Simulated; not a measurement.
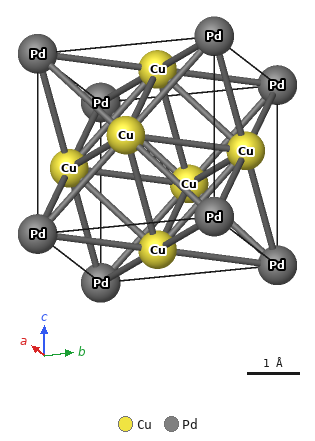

Phonons of a crystal of Cu3Pd, at the zone centre. Style: ball-and-stick. Shown: the cell of the calculation, from a free direction.

The calculation used DFT LDA, scalar-relativistic, plane waves, PAW. (plane-wave cutoff 420 eV; k-point mesh 12 × 12 × 12; occupations fermi dirac; smearing width 0.15 eV; no spin polarisation)

The frequencies depend somewhat on the k-mesh and the smearing.

Q: List the optical modes.

A: The calculation's cell holds 4 atoms, so there are 9 optical modes, in 3 levels. The optical modes span 2T₁u + T₂u. No level is unstable.

```
level  symmetry  frequency (cm⁻¹)         activity
    1       T₁u               155  infrared-active
    2       T₂u               190           silent
    3       T₁u               260  infrared-active
```

In this calculation the crystal has no gap, so free carriers would screen its infrared response.

The displacement patterns (one member of each degenerate set):

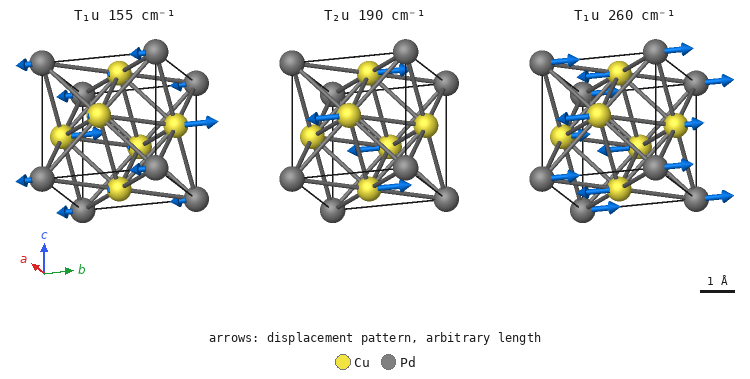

Run time: a run of the LDA phonon calculation behind this took 5.1 min of wall time on one thread of Arm Neoverse V2, with a peak memory of 2.1 GiB. Command: `dft run input.yaml --threads 1 --pin off --max-ram 3072MiB --backend cpu --events-out ev --progress --plain --runs-dir out`. The host was shared with other jobs. The program was a development build.
